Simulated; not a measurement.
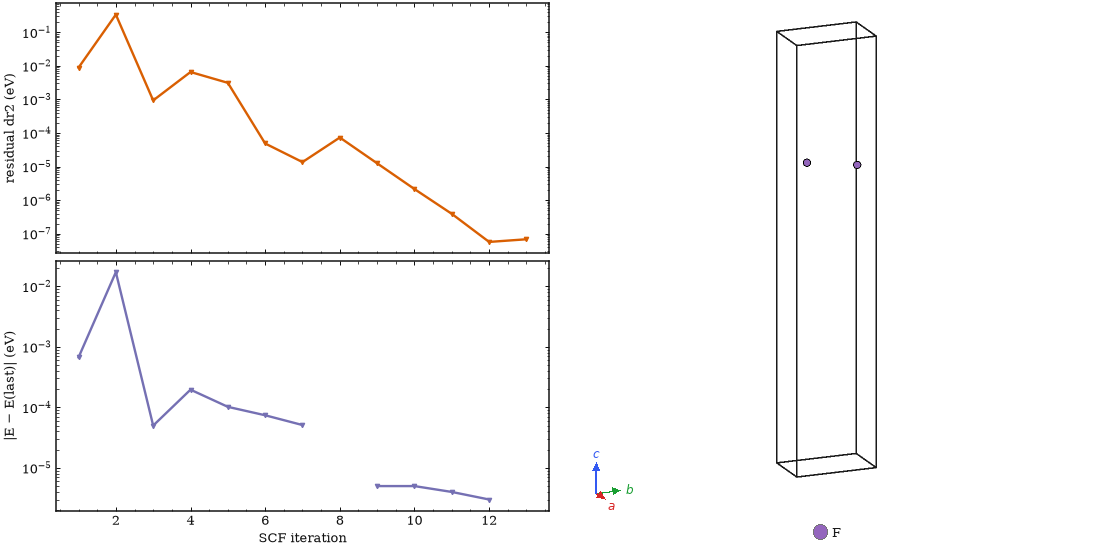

Beside the plot: the structure.

The plot shows the SCF iterations of a calculation: density residual dr2, distance of the Harris–Foulkes energy from its last value. Energy differences below 3 × 10⁻⁶ eV aren't drawn. The starting density is a sum of atomic densities corrected by a trained network.

- system: F (2 atoms in the cell)
- method: unnamed code, DFT PBE+D3(BJ), scalar-relativistic, plane waves, PAW; cutoff 420 eV, 3×3×1 k-mesh, Gaussian smearing of 0.05 eV

Did the calculation converge?

It converged, after 13 iterations. The residual falls unevenly and jumps up by a factor of two or more 3 times on the way down, most sharply at step 2 (by a factor of about 40).

Read the residual at the first and at the last step drawn.

It starts near 9 × 10⁻³ and ends near 7 × 10⁻⁸ eV.

Time and hardware: the PBE+D3(BJ) single point behind this (2 atoms in its input) needed 2.8 s of wall time on 4 threads of Arm Neoverse V1, with a peak memory of 0.8 GiB. The host was shared with other jobs. The program was a development build.
